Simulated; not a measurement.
Consider LaNiO3.

The calculation's input:

```
crystal:
  lattice:
    - [2.7520293623, 1.5888848932, 4.3695602813]
    - [-2.7520293623, 1.5888848932, 4.3695602813]
    - [0.0, -3.1777697863, 4.3695602813]
  atoms:
    - { symbol: La, position: [0.25, 0.25, 0.25] }
    - { symbol: La, position: [0.75, 0.75, 0.75] }
    - { symbol: Ni, position: [0.0, 0.0, 0.0], spin: 0.4 }
    - { symbol: Ni, position: [0.5, 0.5, 0.5], spin: 0.4 }
    - { symbol: O, position: [0.8070862042, 0.6929137958, 0.25] }
    - { symbol: O, position: [0.25, 0.8070862042, 0.6929137958] }
    - { symbol: O, position: [0.6929137958, 0.25, 0.8070862042] }
    - { symbol: O, position: [0.1929137958, 0.3070862042, 0.75] }
    - { symbol: O, position: [0.75, 0.1929137958, 0.3070862042] }
    - { symbol: O, position: [0.3070862042, 0.75, 0.1929137958] }
basis:
  ecutwfc: 420
  ecutrho_ratio: 4
kpoints:
  mp_grid: { grid: [6, 6, 6] }
  band_path:
    path:
      - [[0.0, 0.0, 0.0], [0.5, 0.5, 0.5], [0.74518418, 0.25481582, 0.5]]
      - [[0.5, -0.25481582, 0.25481582], [0.5, 0.0, 0.0], [0.0, 0.0, 0.0], [0.37740791, -0.37740791, 0.0]]
      - [[0.62259209, 0.0, 0.37740791], [0.5, 0.0, 0.5], [0.0, 0.0, 0.0]]
    npoints: 10
hamiltonian:
  xc: pbe
scf:
  occupations: { method: gaussian, width: 0.05 }
  lower_state_search: "off"
  n_extra_bands: 36
output:
  forces: true
  stress: true
  eigenvalues: true
  populations: true
  hubbard: { sites: [{ species: La, l: f }] }
  dos: { projected: true, de: 0.02, nscf_kmesh: { grid: [9, 9, 9] } }
  bader: false
  write_density: true
  write_potential: true
  elf: true
  volumetric_format: npy
magnetization:
  spin_polarized: true
checkpoint:
  read: start.run
  write: ck
  compress: false
  write_wavefunctions: false
  write_every: 100000
```

Run with:

```sh
dft run input.yaml --threads 4 --pin off --max-ram 8192MiB --backend cpu --events-out ev --progress --plain --runs-dir out
```

Below, planes, directions and counts refer to the conventional cell (a = 5.50 Å, b = 5.50 Å, c = 13.11 Å, α = 90.00°, β = 90.00°, γ = 120.00°).

Space group R-3c; started from the LaNiO3 prototype; spin-polarised.

The calculation used an electronic-structure code, DFT PBE, scalar-relativistic, plane waves, PAW.

What can the converged valence pseudo-density, electron localisation function and spin density tell about the bonding?

Answer. La–O (2.44 Å): ρ at the midpoint is about 0.44 e/Å³; the ELF is about 0.25 at the midpoint (no localised pair shows between them).
The largest spin moments sit on Ni: +0.4 μB (×6) in one cell of 30 atoms: parallel moments (a ferromagnetic arrangement) in this solution. The cell of the calculation (10 atoms) carries 0.9 μB of net spin moment.

Does the calculation make it a metal, or give it a gap?

Answer. It has no gap at the Fermi level in this calculation; for some compounds with open d or f shells that is a failure of the functional, or of the magnetic order tried, and not a property.

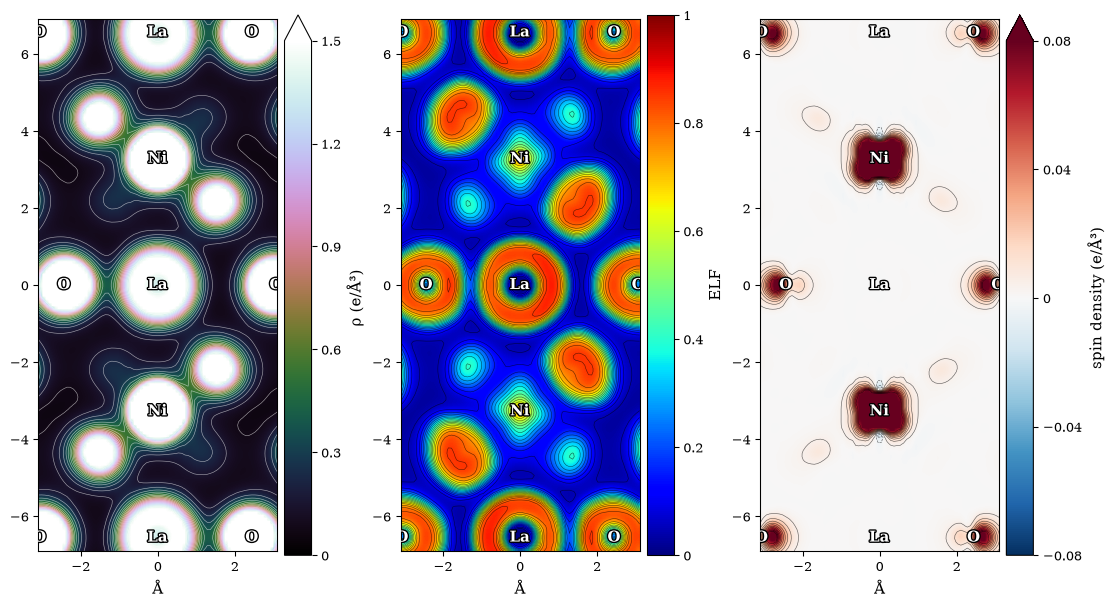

Computed valence pseudo-density, electron localisation function and spin density on the (010) plane of the conventional cell, in this order. Atoms just off the plane (O, 0.5 Å away) can leave unmarked features too.

In a PAW calculation such maps are meaningful between the atoms, not at the nuclei.

Time and hardware: the run behind this (10 atoms in its input, 2 SCF iterations) took 40 s (wall time) on 4 threads of Arm Neoverse V2, with a peak memory of 1.2 GiB. The host was shared, and the program was a development build.
